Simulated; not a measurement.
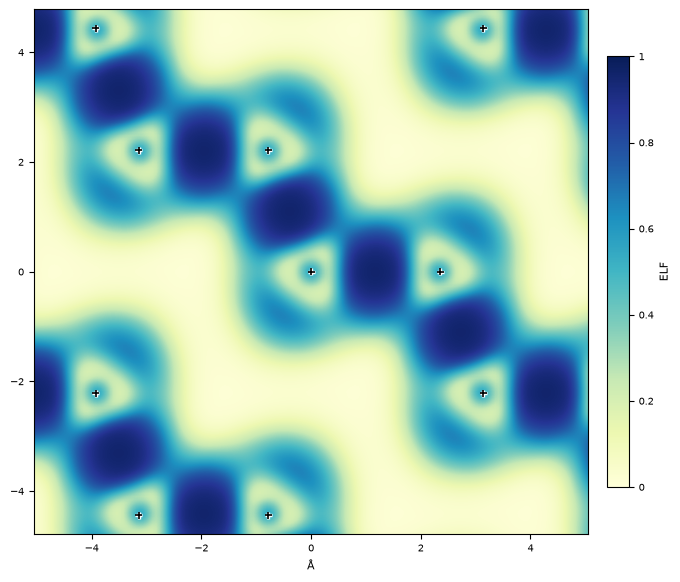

The ELF on a plane through atoms (crosses mark nuclei in the plane).

All numbers below come from DFT PBEsol, scalar-relativistic, plane waves, PAW.

Candidates:
A. Si$_{7}$BiO$_{16}$ (cell with a defect), a = 7.05 Å, b = 7.05 Å, c = 7.34 Å, α = 90.00°, β = 90.00°, γ = 90.00°. Spin-polarised.
B. HfO$_{2}$, a = 6.69 Å, b = 7.26 Å, c = 7.26 Å, α = 90.91°, β = 116.23°, γ = 116.23°. Space group P2₁/c; a structure from a database of computed crystals, not necessarily the ambient phase.
C. Si, a = 9.41 Å, b = 9.41 Å, c = 9.41 Å, α = 109.47°, β = 109.47°, γ = 109.47°. Space group Fd-3m; a structure from a database of computed crystals, not necessarily the ambient phase.

> Which system is this?

Candidate C: Si on the (100) plane of the calculation cell, which holds Si. Si–Si (2.35 Å): the ELF peaks at about 0.95 between the atoms (a shared electron pair).

Wall time of the runs: PBEsol single point (2 runs, 24 to 32 atoms), 2 to 2.3 s each; PBEsol relaxation (24 atoms), 13 s. They ran on 8 threads of Arm Neoverse V2. The times give a sense of scale, and aren't a controlled comparison. The hosts were shared with other jobs. The program was a development build.
